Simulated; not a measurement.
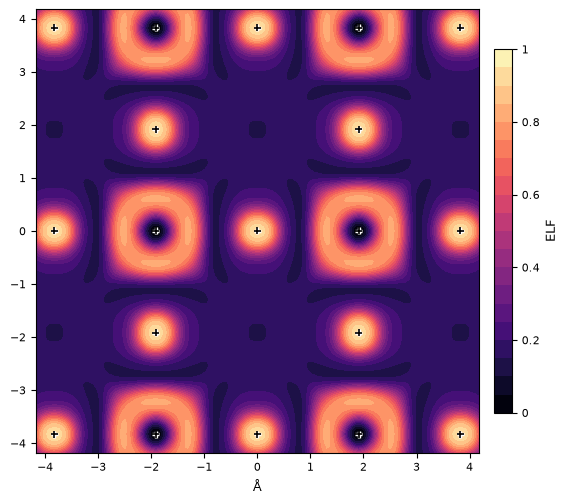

The ELF on a plane through atoms (crosses mark nuclei in the plane).

Method: DFT PBE, scalar-relativistic, plane waves, PAW.

Candidates:
A. LaSb$_{2}$, a = 6.38 Å, b = 6.26 Å, c = 18.69 Å, α = 90.00°, β = 90.00°, γ = 90.00°. Space group Cmce; a cell that goes back to a database of computed crystals (as listed there, or changed since), not necessarily the ambient phase.
B. Cu$_{3}$N, a = 3.83 Å, b = 3.83 Å, c = 3.83 Å, α = 90.00°, β = 90.00°, γ = 90.00°. Space group Pm-3m; computed without spin polarisation.
C. Si, a = 5.47 Å, b = 5.47 Å, c = 5.47 Å, α = 90.00°, β = 90.00°, γ = 90.00°. Space group Fd-3m.

Question: Which system is this?

Answer: Candidate B: Cu$_{3}$N on the (001) plane of the conventional cell, which holds Cu and N. Cu–N (1.91 Å): the ELF peaks at about 0.80 in the valence shell of N, 0.6 Å from its nucleus, and is about 0.30 at the midpoint.

Wall times: PBE cell relaxation (2 runs, 2 to 4 atoms), 1.9 to 24 s each on 1 to 2 threads; PBE single point (12 atoms), 1.8 min on 8 threads. They ran on various AMD EPYC and Intel Xeon processors. This isn't a like-for-like benchmark. The hosts were shared, so the times are rough. The program was a development build.
